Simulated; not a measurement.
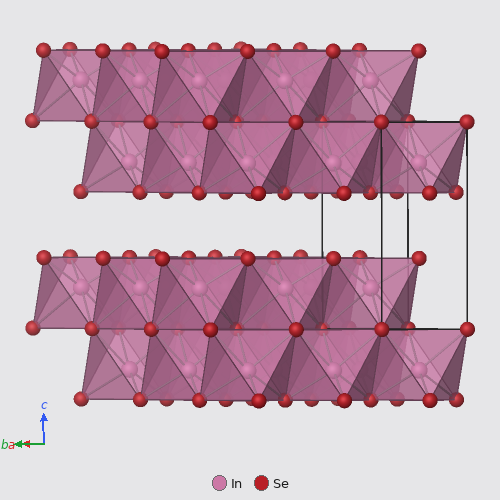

Polyhedra are drawn about In (bonds: In–Se below 3.3 Å); other atoms are plain spheres.

The compound is In₂Se₃, taken as the geometry relaxed with DFT PBE+D3(BJ), scalar-relativistic, plane waves, PAW.

What figure surrounds each In atom, and what does it share with the other drawn polyhedra?

In: InSe6 octahedron, sharing edges with nine neighbours and corners with three neighbours.

How do these polyhedra hang together as a whole?

They form layers of corner- and edge-sharing octahedra parallel to (001).

A run of the PBE+D3(BJ) cell relaxation behind this (5 atoms in its input) needed 9.3 min (wall time) on one thread of Arm Neoverse V1. The host was shared, so the time is rough. The program was a development build.
